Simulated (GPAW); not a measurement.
System: wurtzite MgTe, space group P6_3mc, 4 atoms in the cell; a = 4.520 Å, c = 7.330 Å (hexagonal axes). Starting point: PBE, GPAW PAW data sets (gpaw-data 1.2.1), no spin polarisation, no spin-orbit coupling, 4×4×2 k mesh, 600 eV cutoff, Fermi-Dirac smearing of 0.001 eV (GPAW 26.7.0). Many-body step: G0W0 with response cutoff 80 eV, frequency model plasmon pole and response bands 210, extrapolated in the response cutoff.

In PBE the smallest gap over these k points is 2.57 eV, with direct gaps of 2.57 eV at Γ.

What does G0W0 give?

Answer. Over the k points that were corrected, the smallest gap goes from 2.57 eV in PBE (direct at Γ) to 3.87 eV in G0W0 (direct at Γ), a change of +1.30 eV (+50 %). The quasiparticle weight (renormalisation factor) lies between 0.79 and 0.81 for the top filled and first empty levels.

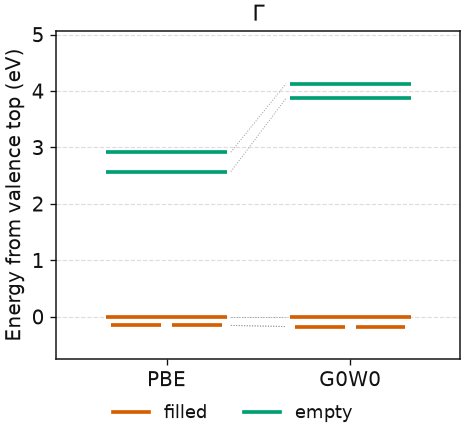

Levels at Γ in PBE and in G0W0, each set counted from its own valence top. Degenerate partners of corrected states are drawn at the same energy.

```csv
k point,PBE direct gap (eV),G0W0 direct gap (eV)
Γ,2.57,3.87
```

The k mesh is coarse (spacing up to 0.43 Å⁻¹), so the values aren't converged. The quasiparticle gap is taken among the few k points that were corrected. The long-wavelength limit can be off by a per cent or two. Spin-orbit coupling is left out, which matters for Te. The mesh is finite, so these values aren't fully converged.

Cost: the GPAW run behind this (4 atoms in its input) took 15 min of wall time on one thread of AMD EPYC 7R43 (Zen 3). The host was shared, so the time is rough.
